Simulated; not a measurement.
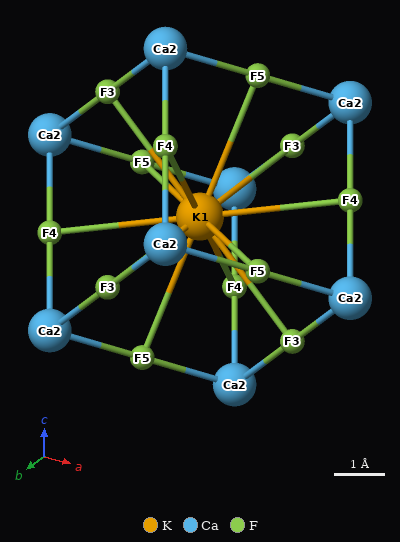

Figure 1. The structure as given in the input (ball-and-stick view of the cell of the calculation, seen at an oblique angle; atoms are numbered from 1 in the order of the input).

**Two runs on KCaF3**

System: KCaF3 (P4/mmm, 5 atoms in the cell).
Method of run 1: DFT PBEsol, scalar-relativistic, plane waves, PAW, no spin polarisation.

The structure derives from a Materials Project entry. Text and figures count atoms from 1; the logs count them from 0 in places.

### Input file, run 1
```yaml
crystal:
  lattice:
    - [4.41450011, 0.0, 0.0]
    - [0.0, 4.41450011, 0.0]
    - [0.0, 0.0, 4.481726]
  atoms:
    - { symbol: K, position: [0.5, 0.5, 0.5] }
    - { symbol: Ca, position: [0.0, 0.0, 0.0] }
    - { symbol: F, position: [0.0, 0.5, 0.0] }
    - { symbol: F, position: [0.0, 0.0, 0.5] }
    - { symbol: F, position: [0.5, 0.0, 0.0] }
basis:
  ecutwfc: 420
kpoints:
  mp_grid: { grid: [6, 6, 6] }
hamiltonian:
  xc: pbesol
scf:
  occupations: { method: gaussian, width: 0.05 }
output:
  forces: true
  stress: true
  eigenvalues: true
```

Hardware: 1 thread of an Arm (aarch64) CPU, shared host.

### Output, shortened to warnings, some set-up lines, iterations and results (run 1)
```
Basis set: ecut = 420 eV, 1743 PW (Γ), exchange–correlation on 60×60×60 points (8 copies of the dense FFT grid, shifted against one another)
Symmetry: 16 space group operations
k-points: 40 of 216
Initial density: superposition of atomic densities (neutral atoms: chi_scale 0, normalization atom), corrected by the library's trained network
[...]
SCF iter   1: F=—  HF=-5719.876955 eV  |F-HF|=—  |Δ(HF+E_count)|=         —  Δρ=1.13e-2  dr2=7.00e-2  ethr=1.77e-3  ⟨swp⟩=8.6  Hψ=5391  notcnv=0
SCF iter   2: F=—  HF=-5719.858390 eV  |F-HF|=—  |Δ(HF+E_count)|=   1.86e-2  Δρ=2.78e-3  dr2=3.00e-3  ethr=1.75e-4  ⟨swp⟩=2.3  Hψ=2197  notcnv=0  defer=39
SCF iter   3: F=—  HF=-5719.857674 eV  |F-HF|=—  |Δ(HF+E_count)|=   7.16e-4  Δρ=7.78e-4  dr2=3.24e-4  ethr=7.49e-6  ⟨swp⟩=2.0  Hψ=1510  notcnv=0
SCF iter   4: F=—  HF=-5719.857705 eV  |F-HF|=—  |Δ(HF+E_count)|=   3.17e-5  Δρ=1.44e-4  dr2=1.10e-5  ethr=8.10e-7  ⟨swp⟩=2.4  Hψ=1551  notcnv=0
SCF iter   5: F=—  HF=-5719.858688 eV  |F-HF|=—  |Δ(HF+E_count)|=   9.83e-4  Δρ=5.64e-5  dr2=1.61e-6  ethr=2.75e-8  ⟨swp⟩=2.0  Hψ=1754  notcnv=0
SCF iter   6: F=—  HF=-5719.858688 eV  |F-HF|=—  |Δ(HF+E_count)|=   1.31e-7  Δρ=1.81e-5  dr2=1.48e-7  ethr=4.03e-9  ⟨swp⟩=2.0  Hψ=1623  notcnv=0
SCF iter   7: F=-5719.858688 eV  HF=-5719.858688 eV  |F-HF|=5.92e-9  |Δ(HF+E_count)|=   1.60e-7  Δρ=2.33e-6  dr2=4.93e-9  ethr=2.50e-10  ⟨swp⟩=5.0  Hψ=3723  notcnv=0
SCF 1 converged in 7 iterations: F = -5719.858688 eV  dr2 = 4.93e-9
SCF converged after 7 iterations
Free energy (F): -5719.858688 eV
Harris-Foulkes:  -5719.858688 eV  (|F-HF|=5.92e-9)
Internal energy: -5719.858688 eV  (E = F + TS)
E sigma→0 (E₀):  -5719.858688 eV
Fermi energy:    4.364143 eV
--- Per-component energies (eV) ---
  E_band       = -357.022321
  E_kinetic    = 1152.373671
  E_local      = -3204.114953  (includes V_loc(G=0)·N_el)
  E_nonlocal   = 299.202410
  E_hartree    = 1163.819302
  E_xc         = -507.195794
  E_vxc        = -640.750487  (∫ρ·V_xc dr)
  E_paw        = -2179.382212  (= ΣΔE_a)
  E_vpaw       = -291.377491  (= ΣTr[D̂ρ^β])
  E_aug_tail   = 0.006119  (compensation charges beyond the density's cutoff)
  E_ewald      = -2444.921239
  E_core_change = 0.354007  (= ΣΔE_core)
  E_smearing   = -0.000000  (= −TS)
  E_closure    = 0.000000  (closes the sum)
  Σ components = -5719.858688   (vs F -5719.858688, Δ=0.00e0)
--- Forces (eV/Å), atoms counted from 1 ---
  atom   1  K      0.00000000     0.00000000     0.00000000
  atom   2  Ca    -0.00000000    -0.00000000     0.00000000
  atom   3  F      0.00000000    -0.00000000     0.00000000
  atom   4  F     -0.00000000     0.00000000     0.00000000
  atom   5  F      0.00000000     0.00000000     0.00000000
  max |Σ_I F_I| component: 4.67e-29 eV/Å
--- Stress (GPa, compression-positive) ---
       -0.542374       0.000000       0.000000
        0.000000      -0.542374       0.000000
        0.000000       0.000000      -1.884178
  P = ⅓ Tr σ = -0.9896 GPa (-9.896 kbar)
```

Run 2 used a changed input.

### The two runs side by side

| quantity | run 1 | run 2 |
| --- | --- | --- |
| outcome | converged | converged |
| free energy per atom (eV) | −1143.9717 | −1143.9724 |
| gap on the mesh (eV) | 6.17 | 6.30 |
| pressure (GPa) | −0.99 | 0.58 |
| volume per atom (Å³) | 17.47 | 16.94 |
| largest force (eV/Å) | 0.000 | 0.000 |
| SCF iterations | 7 | 7 |
| irreducible k-points | 40 | 40 |
| plane waves at Γ | 1743 | 1695 |
| wall time (shared host) | 4.8 s | 4.7 s |

What was changed in the input?

The change (lines with − go, lines with + come):
```diff
-    - [0.0, 0.0, 4.481726]
+    - [0.0, 0.0, 4.34727422]
```

With the same functional and potentials, run 2 lies 0.7 meV per atom lower. The gap on the mesh goes from 6.17 to 6.30 eV. The pressure goes from −0.99 to 0.58 GPa. The volume per atom goes from 17.47 to 16.94 Å³. The number of SCF iterations is the same. The plane waves at Γ go from 1743 to 1695.

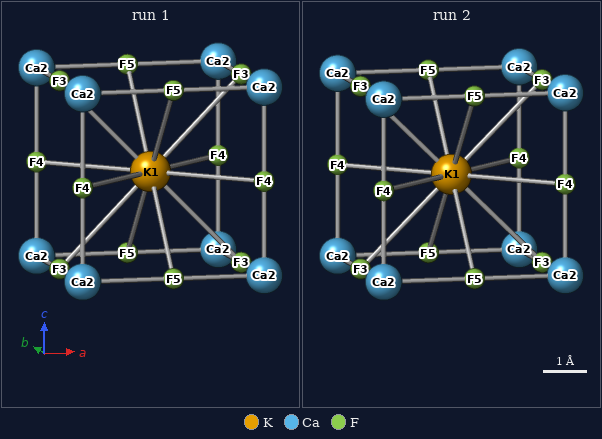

Figure 2. The two input geometries at one scale (ball-and-stick view of the cell of the calculation, seen slightly off an axis). The atoms keep their places relative to the cell (all moves are under 0.005 Å). The drawn cell changes as follows: a = b stay at 4.415 Å, c 4.482 → 4.347 Å (−3.0 %); the volume changes by −3.0 %. Among the contacts that change: Ca2–F4 2.241 → 2.174 Å, K1–F3 3.145 → 3.098 Å.

### Output, shortened to warnings, some set-up lines, iterations and results (run 2)
```
Basis set: ecut = 420 eV, 1695 PW (Γ), exchange–correlation on 60×60×60 points (8 copies of the dense FFT grid, shifted against one another)
Symmetry: 16 space group operations
k-points: 40 of 216
Initial density: superposition of atomic densities (neutral atoms: chi_scale 0, normalization atom), corrected by the library's trained network
[...]
SCF iter   1: F=—  HF=-5719.881264 eV  |F-HF|=—  |Δ(HF+E_count)|=         —  Δρ=1.16e-2  dr2=7.12e-2  ethr=1.77e-3  ⟨swp⟩=8.6  Hψ=5402  notcnv=0
SCF iter   2: F=—  HF=-5719.862076 eV  |F-HF|=—  |Δ(HF+E_count)|=   1.92e-2  Δρ=2.77e-3  dr2=2.81e-3  ethr=1.78e-4  ⟨swp⟩=2.3  Hψ=2194  notcnv=0  defer=39
SCF iter   3: F=—  HF=-5719.861410 eV  |F-HF|=—  |Δ(HF+E_count)|=   6.66e-4  Δρ=8.09e-4  dr2=3.39e-4  ethr=7.02e-6  ⟨swp⟩=2.0  Hψ=1481  notcnv=0
SCF iter   4: F=—  HF=-5719.861435 eV  |F-HF|=—  |Δ(HF+E_count)|=   2.44e-5  Δρ=1.53e-4  dr2=1.15e-5  ethr=8.49e-7  ⟨swp⟩=2.6  Hψ=1615  notcnv=0
SCF iter   5: F=—  HF=-5719.862223 eV  |F-HF|=—  |Δ(HF+E_count)|=   7.88e-4  Δρ=6.24e-5  dr2=1.90e-6  ethr=2.88e-8  ⟨swp⟩=2.0  Hψ=1752  notcnv=0
SCF iter   6: F=—  HF=-5719.862223 eV  |F-HF|=—  |Δ(HF+E_count)|=   1.94e-7  Δρ=1.83e-5  dr2=1.36e-7  ethr=4.74e-9  ⟨swp⟩=2.0  Hψ=1658  notcnv=0
SCF iter   7: F=-5719.862223 eV  HF=-5719.862223 eV  |F-HF|=5.07e-9  |Δ(HF+E_count)|=   1.86e-7  Δρ=2.58e-6  dr2=4.76e-9  ethr=2.50e-10  ⟨swp⟩=5.0  Hψ=3805  notcnv=0
SCF 1 converged in 7 iterations: F = -5719.862223 eV  dr2 = 4.76e-9
SCF converged after 7 iterations
Free energy (F): -5719.862223 eV
Harris-Foulkes:  -5719.862223 eV  (|F-HF|=5.07e-9)
Internal energy: -5719.862223 eV  (E = F + TS)
E sigma→0 (E₀):  -5719.862223 eV
Fermi energy:    4.652494 eV
--- Per-component energies (eV) ---
  E_band       = -346.698665
  E_kinetic    = 1153.769596
  E_local      = -3165.743900  (includes V_loc(G=0)·N_el)
  E_nonlocal   = 299.408565
  E_hartree    = 1149.385996
  E_xc         = -507.594000
  E_vxc        = -641.303828  (∫ρ·V_xc dr)
  E_paw        = -2179.580869  (= ΣΔE_a)
  E_vpaw       = -291.606962  (= ΣTr[D̂ρ^β])
  E_aug_tail   = 0.006101  (compensation charges beyond the density's cutoff)
  E_ewald      = -2469.867722
  E_core_change = 0.354007  (= ΣΔE_core)
  E_smearing   = -0.000000  (= −TS)
  E_closure    = 0.000000  (closes the sum)
  Σ components = -5719.862223   (vs F -5719.862223, Δ=0.00e0)
--- Forces (eV/Å), atoms counted from 1 ---
  atom   1  K     -0.00000000     0.00000000     0.00000000
  atom   2  Ca     0.00000000     0.00000000     0.00000000
  atom   3  F      0.00000000     0.00000000     0.00000000
  atom   4  F     -0.00000000     0.00000000     0.00000000
  atom   5  F      0.00000000    -0.00000000     0.00000000
  max |Σ_I F_I| component: 2.43e-29 eV/Å
--- Stress (GPa, compression-positive) ---
        0.030094       0.000000       0.000000
        0.000000       0.030094       0.000000
        0.000000       0.000000       1.671397
  P = ⅓ Tr σ = 0.5772 GPa (5.772 kbar)
```
